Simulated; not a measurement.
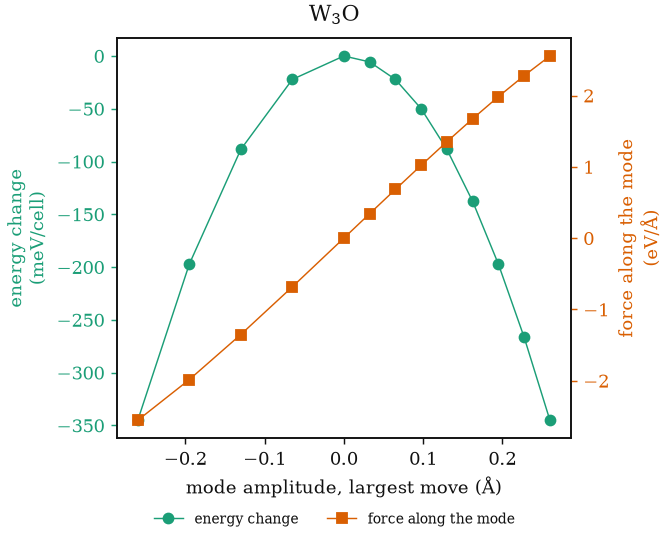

Plotted: energy change and force along the mode against mode amplitude for W₃O, space group Pm-3n (No. 223).

Starting cell:
```xyz
8
Lattice="4.8313 0.0000 0.0000 0.0000 4.8313 0.0000 0.0000 0.0000 4.8313" Properties=species:S:1:pos:R:3 pbc="T T T"
W     2.4157    3.6235    0.0000
W     0.0000    2.4157    3.6235
W     1.2078    0.0000    2.4157
W     2.4157    1.2078    0.0000
W     0.0000    2.4157    1.2078
W     3.6235    0.0000    2.4157
O     2.4157    2.4157    2.4157
O     0.0000    0.0000    0.0000
```

Displacement pattern for amplitude 1 (x, y, z for each atom, in the order of the cell):
```json
{"atom": "W1", "x": "-0.02", "y": "0.00", "z": "0.00"}
{"atom": "W2", "x": "0.02", "y": "-0.02", "z": "0.00"}
{"atom": "W3", "x": "0.00", "y": "0.02", "z": "0.00"}
{"atom": "W4", "x": "-0.02", "y": "0.00", "z": "0.00"}
{"atom": "W5", "x": "0.02", "y": "-0.02", "z": "0.00"}
{"atom": "W6", "x": "0.00", "y": "0.02", "z": "0.00"}
{"atom": "O7", "x": "-0.71", "y": "-0.71", "z": "0.00"}
{"atom": "O8", "x": "0.71", "y": "0.71", "z": "0.00"}
```

Computed with an electronic-structure code: a normal mode of the cell frozen into a crystal at growing amplitude, by plane-wave density functional theory with PAW datasets, free energies less that of the undisturbed cell; scalar-relativistic. Level: PBEsol, no spin polarisation.

- wave cutoff: 420 eV
- k mesh: 8×8×8
- occupations: Gaussian
- smearing width: 0.15 eV
- k shift: (0, 0, 0) (mesh steps)
- start: relaxed

The points at mode amplitude −0.195, −0.065, 0.13 and 0.26 follow from computed ones by symmetry.

Is the given structure stable along this path?

No: the energy falls on both sides, so the starting structure is a maximum along this path and is unstable to this distortion.

Where does the curve of the energy change have its lowest point?

The lowest computed point is at mode amplitude −0.2600 Å (−345.1 meV/cell), at the edge of the range, so the minimum may lie beyond it; the curve passes over a maximum at 0.0000 Å (0.0 meV/cell).

What does the force along the mode do across the range?

It rises from −2.55 eV/Å at mode amplitude −0.2600 Å to 2.55 eV/Å at 0.2600 Å, and changes sign near 0.000 Å.

What does the calculation give for the harmonic force constant k (E = k x²/2 near the start)?

−10.5 eV/Å².

Limits of the calculation: no spin polarisation, a magnetic state may lie lower.

Run times: 9 of the runs behind this (PBEsol single point; inputs of 8 atoms) took 25 to 34 s of wall time each (median 25 s), on 2 threads of Intel Xeon at 2.5 GHz (Skylake/Cascade Lake) or Intel Xeon at 2.7 GHz. Launch command: `dft run input.yaml --threads 2 --pin off --max-ram 5120MiB --backend cpu --events-out ev --progress --plain --runs-dir out`. The hosts were shared, so the times are rough. The program was a development build.
